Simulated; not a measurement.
## Electronic structure of Ga15IrO24 (cell with a defect) in real space

Input

```
crystal:
  lattice:
    - [4.8247076482, -1.5417565259, 5.7191861577]
    - [6.2274305564, 4.6252695778, 0.0114918234]
    - [-1.4027229082, 6.1670261037, 5.7076943343]
  atoms:
    - { symbol: Ir, position: [0.7035987386, 0.4616025196, 0.0884828232], spin: 2.0 }
    - { symbol: Ga, position: [0.9647967349, 0.2150301329, 0.829926584] }
    - { symbol: Ga, position: [0.4647967349, 0.7150301329, 0.329926584] }
    - { symbol: Ga, position: [0.2147967349, 0.9650301329, 0.579926584] }
    - { symbol: Ga, position: [0.0352032651, 0.7849698671, 0.170073416] }
    - { symbol: Ga, position: [0.2852032651, 0.5349698671, 0.920073416] }
    - { symbol: Ga, position: [0.7852032651, 0.0349698671, 0.420073416] }
    - { symbol: Ga, position: [0.5352032651, 0.2849698671, 0.670073416] }
    - { symbol: Ga, position: [0.9009744926, 0.4160269664, 0.4132233983] }
    - { symbol: Ga, position: [0.1509744926, 0.1660269664, 0.1632233983] }
    - { symbol: Ga, position: [0.6509744926, 0.6660269664, 0.6632233983] }
    - { symbol: Ga, position: [0.4009744926, 0.9160269664, 0.9132233983] }
    - { symbol: Ga, position: [0.8490255074, 0.8339730336, 0.8367766017] }
    - { symbol: Ga, position: [0.0990255074, 0.5839730336, 0.5867766017] }
    - { symbol: Ga, position: [0.5990255074, 0.0839730336, 0.0867766017] }
    - { symbol: Ga, position: [0.3490255074, 0.3339730336, 0.3367766017] }
    - { symbol: O, position: [0.4272193138, 0.899757442, 0.6819867469] }
    - { symbol: O, position: [0.6772193138, 0.649757442, 0.4319867469] }
    - { symbol: O, position: [0.1772193138, 0.149757442, 0.9319867469] }
    - { symbol: O, position: [0.9332004647, 0.392304947, 0.1911862915] }
    - { symbol: O, position: [0.3227806862, 0.350242558, 0.5680132531] }
    - { symbol: O, position: [0.5727806862, 0.100242558, 0.3180132531] }
    - { symbol: O, position: [0.0727806862, 0.600242558, 0.8180132531] }
    - { symbol: O, position: [0.8227806862, 0.850242558, 0.0680132531] }
    - { symbol: O, position: [0.6653315715, 0.6897566595, 0.9115885574] }
    - { symbol: O, position: [0.9124557017, 0.4349469246, 0.651903732] }
    - { symbol: O, position: [0.4124557017, 0.9349469246, 0.151903732] }
    - { symbol: O, position: [0.1624557017, 0.1849469246, 0.401903732] }
    - { symbol: O, position: [0.0875442983, 0.5650530754, 0.348096268] }
    - { symbol: O, position: [0.3375442983, 0.3150530754, 0.098096268] }
    - { symbol: O, position: [0.8375442983, 0.8150530754, 0.598096268] }
    - { symbol: O, position: [0.5875442983, 0.0650530754, 0.848096268] }
    - { symbol: O, position: [0.7503553586, 0.2416837805, 0.5063260043] }
    - { symbol: O, position: [0.0003553586, 0.9916837805, 0.2563260043] }
    - { symbol: O, position: [0.5003553586, 0.4916837805, 0.7563260043] }
    - { symbol: O, position: [0.2503553586, 0.7416837805, 0.0063260043] }
    - { symbol: O, position: [0.9996446414, 0.0083162195, 0.7436739957] }
    - { symbol: O, position: [0.2496446414, 0.7583162195, 0.4936739957] }
    - { symbol: O, position: [0.7672107504, 0.2563551466, 0.993397909] }
    - { symbol: O, position: [0.4968739214, 0.5138851398, 0.2512182887] }
  host:
    lattice:
      - [6.2274305564, -1.5417565259, 0.0114918234]
      - [6.2274305564, 1.5417565259, 0.0114918234]
      - [-1.4027229082, 0.0, 5.7076943343]
    atoms:
      - { symbol: Ga, position: [0.0899134339, 0.0899134339, 0.7947233189] }
      - { symbol: Ga, position: [0.9100865661, 0.9100865661, 0.2052766811] }
      - { symbol: Ga, position: [0.6585007295, 0.6585007295, 0.3141978909] }
      - { symbol: Ga, position: [0.3414992705, 0.3414992705, 0.6858021091] }
      - { symbol: O, position: [0.1634883779, 0.1634883779, 0.1092060607] }
      - { symbol: O, position: [0.8365116221, 0.8365116221, 0.8907939393] }
      - { symbol: O, position: [0.1737013131, 0.1737013131, 0.5643594337] }
      - { symbol: O, position: [0.8262986869, 0.8262986869, 0.4356405663] }
      - { symbol: O, position: [0.4960195696, 0.4960195696, 0.2566813629] }
      - { symbol: O, position: [0.5039804304, 0.5039804304, 0.7433186371] }
basis:
  ecutwfc: 420
  xc_grid: 2
kpoints:
  mp_grid: { grid: [2, 2, 2], shift: [0.5, 0.5, 0.5] }
hamiltonian:
  xc: pbe
scf:
  occupations: { method: gaussian, width: 0.01 }
output:
  forces: true
  stress: false
  eigenvalues: true
  populations: true
  charged_corrections: { defect_position: [0.71479673, 0.46503013, 0.07992658] }
  write_density: true
  write_potential: true
  elf: true
  volumetric_format: npy
magnetization:
  spin_polarized: true
relax:
  adjacent_minimum: "off"
  f_tol: 0.025
  max_steps: 60
```

Run with:

```sh
dft run input.yaml --threads 8 --pin off --max-ram 22528MiB --backend cpu --events-out ev --progress --plain --runs-dir out
```

The fields are those of the run's last geometry, not of the input's.

Spin-polarised.

Method: DFT PBE, scalar-relativistic, plane waves, PAW.

The density is the valence pseudo-density of a PAW calculation; it isn't the true density close to the nuclei.

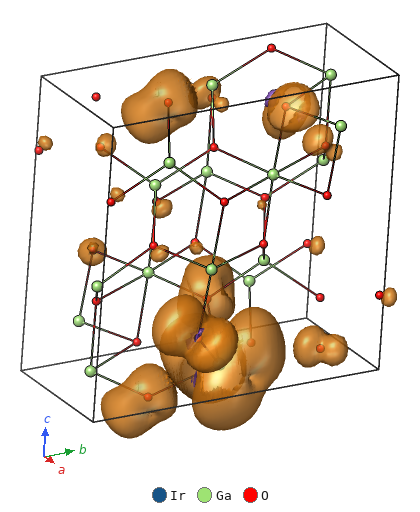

Figure 1. Isosurfaces of the spin density (up minus down) at +0.008 (orange) and −0.008 e/Å³ (purple), seen slightly off an axis. Sticks mark near contacts.

> Where is the spin, and how is it ordered?

The spin density sits on Ir: +0.8 μB in one cell of 40 atoms, with smaller moments on other sites: O (up to +0.12 μB): with much of the spin spread outside that site. The cell of the calculation (40 atoms) carries 2.0 μB of net spin moment.

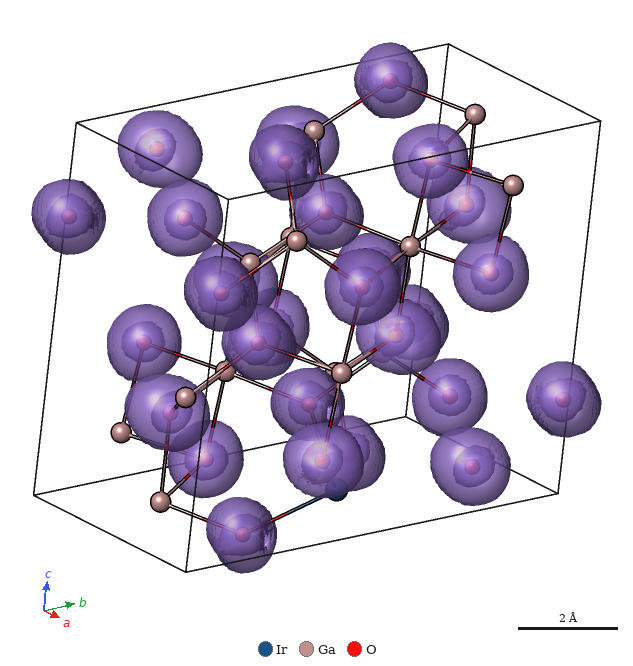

Figure 2. Isosurface of the electron localisation function at 0.75 (purple), seen slightly off an axis. Core shells and regions of very low density are left out. Sticks mark near contacts.

> Where are the electrons localised?

The ELF exceeds this value in 24 regions wrapped around O (the valence shell of each), counted in one cell of 40 atoms. Any copies at cell faces, edges or corners count once. Along the contacts the grid gives the following. Ga–O (1.83 Å): the ELF peaks at about 0.80 in the valence shell of O, 0.6 Å from its nucleus, and is about 0.40 at the midpoint. Ir–O (1.90 Å): the ELF peaks at about 0.80 in the valence shell of O, 0.6 Å from its nucleus, and is about 0.20 at the midpoint (no shared electron pair shows on this line).

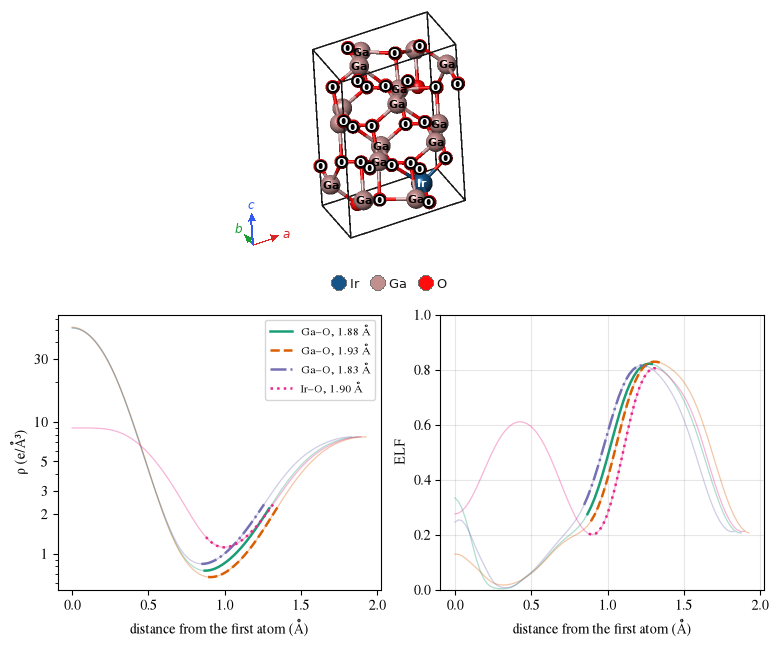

Figure 3. Valence electron density and electron localisation function along straight lines between neighbouring atoms. Thin, pale parts lie inside the atomic spheres. The structure is drawn too.

> Compare the contacts.

Ga–O (1.88 Å): the density is about 0.77 e/Å³ at the midpoint; the ELF peaks at about 0.80 in the valence shell of O, 0.6 Å from its nucleus, and is about 0.35 at the midpoint.
Ga–O (1.93 Å): ρ is about 0.68 e/Å³ halfway; the ELF peaks at about 0.85 in the valence shell of O, 0.6 Å from its nucleus, and is about 0.35 at the midpoint.
Ga–O (1.83 Å): ρ is about 0.87 e/Å³ halfway; the ELF peaks at about 0.80 in the valence shell of O, 0.6 Å from its nucleus, and is about 0.40 at the midpoint.
Ir–O (1.90 Å): the density is about 1.1 e/Å³ at the midpoint; the ELF peaks at about 0.80 in the valence shell of O, 0.6 Å from its nucleus, and is about 0.20 at the midpoint; no shared electron pair shows on this line.

> Does the calculation make it a metal, or give it a gap?

It is gapped, with a Kohn–Sham gap of 0.69 eV on the k-point mesh (the band edges may lie off the mesh, which would make the gap smaller).

Cost: a run of the PBE relaxation behind this (40 atoms in its input) needed 4.8 min of wall time on 8 threads of Arm Neoverse V1, with a peak memory of 3.7 GiB. The machine was shared, and the program was a development build.
